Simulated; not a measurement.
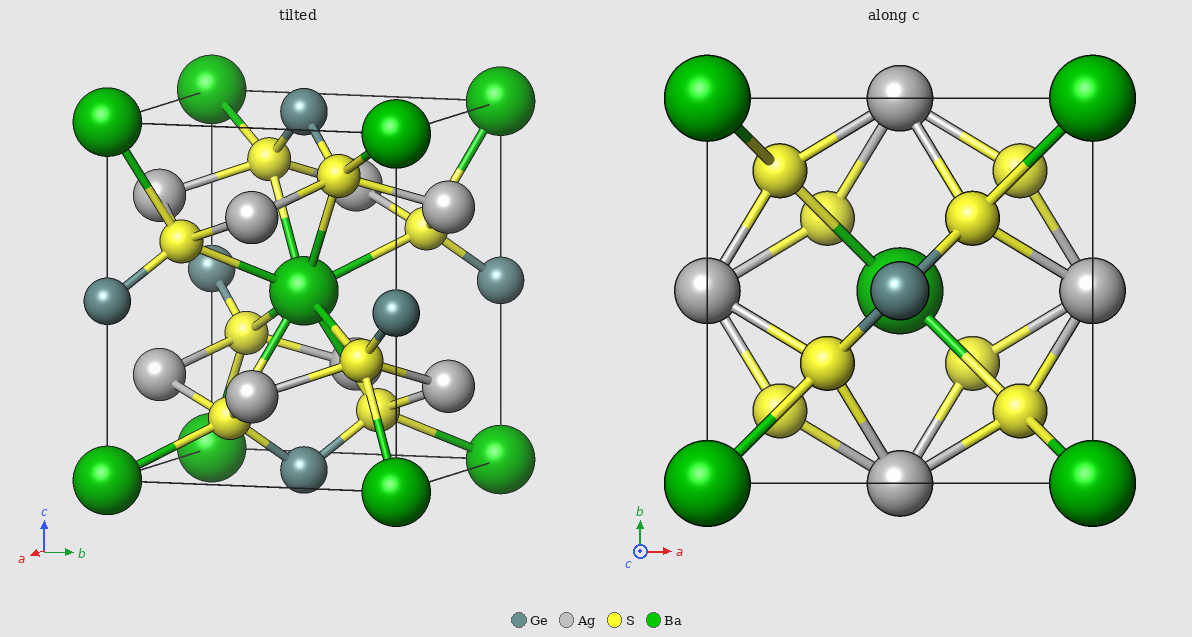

Drawn in the ball-and-stick manner and seen slightly off an axis and along the c axis. The wireframe shows the conventional unit cell. Cell: a = 6.88 Å, b = 6.88 Å, c = 8.08 Å, α = 90.00°, β = 90.00°, γ = 90.00°.

The picture shows a structure as deposited in the Crystallography Open Database, scaled to 102.5 % of the listed volume; the geometry isn't optimised. A calculation with the program used it as input.

Question: Characterise what is shown.

Answer: This is BaAg2GeS4. Its lattice is body-centred tetragonal, its space group I-42m (No. 121). Content of the cell: 2 Ba, 4 Ag, 2 Ge, 8 S (Z = 2). About every Ge there are four S in a tetrahedral arrangement at about 2.2 Å. Every Ag atom has four S at about 2.6 Å as neighbours. The neighbours of S are two Ag, two Ba and one Ge (about 2.6 Å to Ag, 3.3 Å to Ba, 2.2 Å to Ge). Around each Ba lie eight S at about 3.3 Å. The bonds build a three-dimensional framework.

Method: DFT, PAW plane waves, r2SCAN; plane-wave cutoff 500 eV, k-points about 0.26 Å⁻¹ apart, Methfessel-Paxton smearing of 0.026 eV, no spin polarisation.

Question: Is it conducting or gapped at this level?

Answer: A semiconductor at this level, with a gap of 1.08 eV on the k-mesh.

Question: Give the Bader charge of each element.

Answer: Ba +1.54 e; Ag +0.41 e; Ge +1.43 e; S -0.95 e.

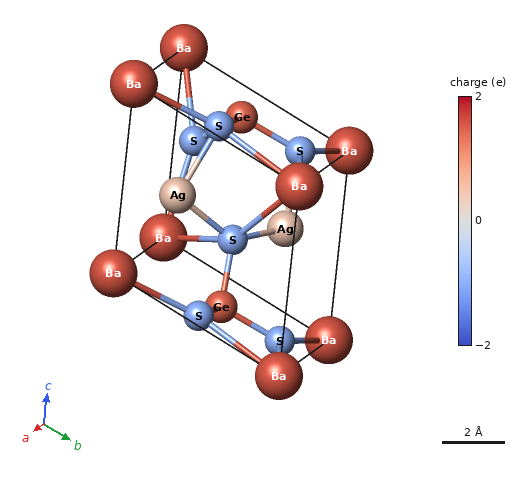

The atoms coloured by those charges. The run's cell of 8 atoms is drawn, so axes and origin can differ from the first picture.

Question: Are forces and stress small enough to call this relaxed?

Answer: No. The largest force is 0.02 eV/Å. The pressure is -0.7 GPa, so the cell would contract.

Cost: the run behind this (8 atoms in its input) took 84 s on one thread (processor not recorded). The program was a development build.
